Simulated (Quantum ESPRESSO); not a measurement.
## CrN: 7 runs along one coordinate

System: CrN (P-6m2, 2 atoms in the cell).
Method: Kohn-Sham DFT of a periodic cell, PBEsol, GBRV 1.5 PBEsol, spin-polarised (Quantum ESPRESSO 7.5).

The 7 runs differ only in the geometry, by an even scaling of the cell at fixed fractional positions. The structure derives from a Materials Project entry.

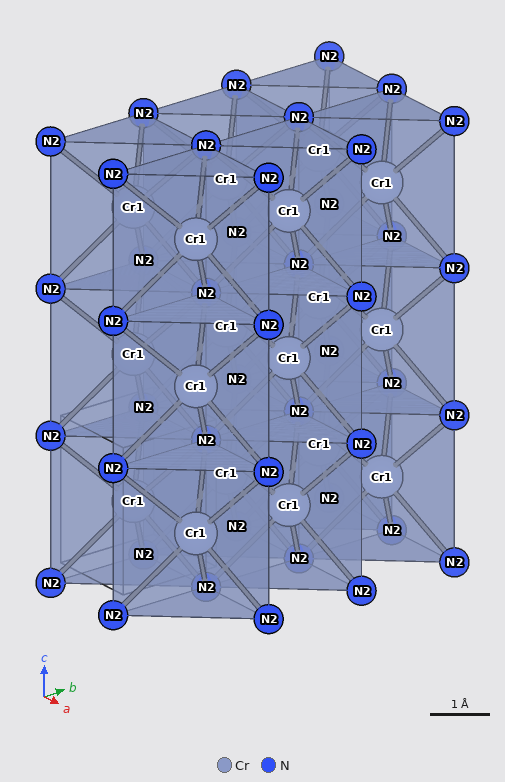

Figure 1. The structure of run 4 (polyhedral view of the cell of the calculation, repeated 2 × 3 × 3, seen slightly off an axis; polyhedra are completed across the faces of the cell; atoms are numbered from 1 in the order of the input). An atom can appear more than once, as a periodic image.

**The input of run 4**
```
&CONTROL
  calculation = 'scf'
  prefix = 'pwscf'
  outdir = './tmp'
  pseudo_dir = './pseudo'
  tprnfor = .true.
  tstress = .true.
  disk_io = 'low'
/
&SYSTEM
  ibrav = 0
  celldm(1) = 8
  nat = 2
  ntyp = 2
  ecutwfc = 45
  ecutrho = 360
  nbnd = 19
  occupations = 'smearing'
  smearing = 'fd'
  degauss = 0.00367493
  nspin = 2
  starting_magnetization(1) = 0.2143
  starting_magnetization(2) = 0
/
&ELECTRONS
  conv_thr = 4d-10
  electron_maxstep = 120
  mixing_beta = 0.3
/
ATOMIC_SPECIES
Cr    51.9961 cr_pbesol_v1.5.uspp.F.UPF
N     14.0070 n_pbesol_v1.2.uspp.F.UPF
CELL_PARAMETERS alat
  0.6311178968622   0.0000000000000   0.0000000000000
 -0.3155589484429   0.5465641314777   0.0000000000000
  0.0000000000000   0.0000000000000   0.6091870140249
ATOMIC_POSITIONS crystal
Cr     0.6666666667    0.3333333333    0.5000000000
N      0.3333333333    0.6666666667    0.0000000000
K_POINTS automatic
11 11 10 0 0 0
```

**File pp_density.in of run 4**
```
&INPUTPP
  prefix = 'pwscf'
  outdir = './tmp'
  filplot = 'density.dat'
  plot_num = 0
/
&PLOT
  nfile = 1
  filepp(1) = 'density.dat'
  iflag = 3
  output_format = 6
  fileout = 'density.cube'
/
```

**File pp_potential.in of run 4**
```
&INPUTPP
  prefix = 'pwscf'
  outdir = './tmp'
  filplot = 'potential.dat'
  plot_num = 11
/
&PLOT
  nfile = 1
  filepp(1) = 'potential.dat'
  iflag = 3
  output_format = 6
  fileout = 'potential.cube'
/
```

**File pp_spin.in of run 4**
```
&INPUTPP
  prefix = 'pwscf'
  outdir = './tmp'
  filplot = 'spin.dat'
  plot_num = 6
/
&PLOT
  nfile = 1
  filepp(1) = 'spin.dat'
  iflag = 3
  output_format = 6
  fileout = 'spin.cube'
/
```

Command:
```bash
OMP_NUM_THREADS=1 mpirun -n 2 pw.x -nk 2 -in pw.in > pw.out
OMP_NUM_THREADS=1 mpirun -n 1 pp.x -in pp_density.in > pp_density.out
OMP_NUM_THREADS=1 mpirun -n 1 pp.x -in pp_potential.in > pp_potential.out
OMP_NUM_THREADS=1 mpirun -n 1 pp.x -in pp_spin.in > pp_spin.out
```

Lattice vectors (Å) and fractional positions of run 4:
```
   2.671786    0.000000    0.000000
  -1.335893    2.313834    0.000000
   0.000000    0.000000    2.578943
Cr  0.666667  0.333333  0.500000
N   0.333333  0.666667  0.000000
```

Run 5 has the same physical settings and fractional positions; its lattice vectors (Å) are:
```
   2.689480    0.000000    0.000000
  -1.344740    2.329158    0.000000
   0.000000    0.000000    2.596023
```

**Results, with one run withheld**

```tsv
run	volume per atom (Å³)	free energy per atom, from the lowest run given (meV)	pressure (GPa)
1	7.493	17.23	17.71
2	7.653	4.17	8.28
3	7.812	0.00	−0.16
4	7.972	3.80	−7.75
5	8.131	?	?
6	8.290	32.08	−20.60
7	8.450	55.15	−26.03
```

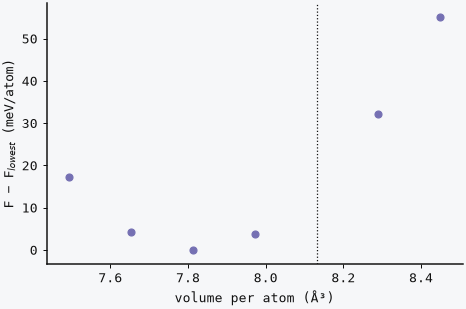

Figure 2. Free energy per atom of the runs given; the dotted line marks run 5.

Fit the runs given and predict run 5.

A cubic polynomial in V^(−2/3) (the Birch–Murnaghan form), fitted to the 6 runs given, misses them by at most 0.04 meV per atom. With x = V^(−2/3) − 0.25140 Å⁻², it reads F = 2.2196 − 1715.7 x + 3.31e+05 x² + 2.8994e+05 x³ (meV per atom). At run 5 it gives 14.76 meV per atom, and the run itself gives 14.73. The slope of the fit gives a pressure −dF/dV of −14.33 GPa there, and the run prints −14.52 GPa. The two needn't agree exactly: the fit is approximate, and the printed stress carries an error of its own. The fit has its minimum at 7.813 Å³ per atom, where V d²F/dV² gives 392 GPa. Cell shape and fractional positions are held, so this is the stiffness under even scaling; the relaxed bulk modulus wasn't computed.

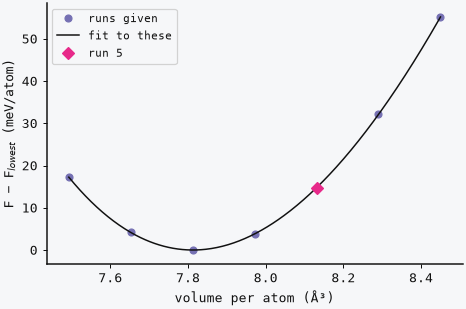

Figure 3. The fit and the withheld run.

**Some lines of the output (run 5)**
```
[...]
     total energy              =    -195.58634590 Ry
     total energy              =    -195.58780342 Ry
     total energy              =    -195.58780497 Ry
     total energy              =    -195.58781938 Ry
     total energy              =    -195.58770197 Ry
     total energy              =    -195.58784385 Ry
     total energy              =    -195.58784559 Ry
     total energy              =    -195.58784597 Ry
     total energy              =    -195.58784607 Ry
     the Fermi energy is    19.1325 ev
!    total energy              =    -195.58784608 Ry
     The total energy is F=E-TS. E is the sum of the following terms:
     Computing stress (Cartesian axis) and pressure
          total   stress  (Ry/bohr**3)                   (kbar)     P=     -145.22
```

Notes on the run: negative rho.

Timing: 7 timed runs behind this (PBEsol single point; inputs of 2 atoms) needed 20 to 27 s of wall time each (median 25 s), on 2 MPI ranks of Arm Neoverse V2. The hosts were shared with other jobs.
